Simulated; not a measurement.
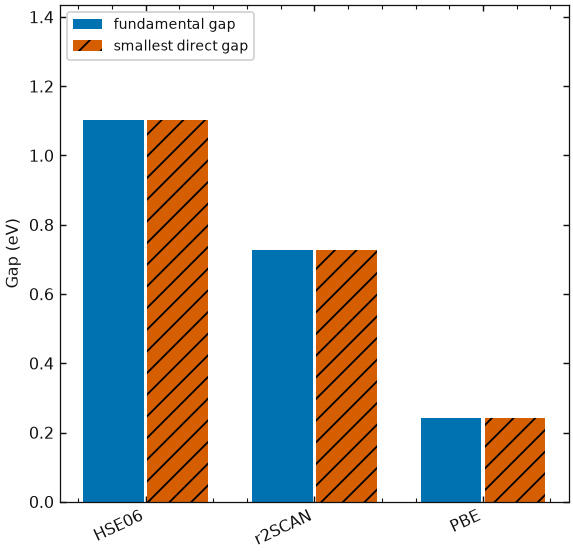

Gaps of GaAs, space group Cmc2_1, 4 atoms in the cell, uniaxial (y) strain +2.5%, at several levels of theory on one cell (plane waves and PAW; edges over the mesh and the special points).

### How does the gap depend on the level, and does its kind change?

In rising order: PBE 0.24 eV, r2SCAN 0.73 eV and HSE06 1.10 eV. It is direct at every level.

Run times: 3 timed runs behind this (inputs of 4 atoms) took 25 s to 7.4 min of wall time each, on 4 threads of Intel Xeon at 2.5 GHz (Skylake/Cascade Lake). The hosts were shared, and the program was a development build.
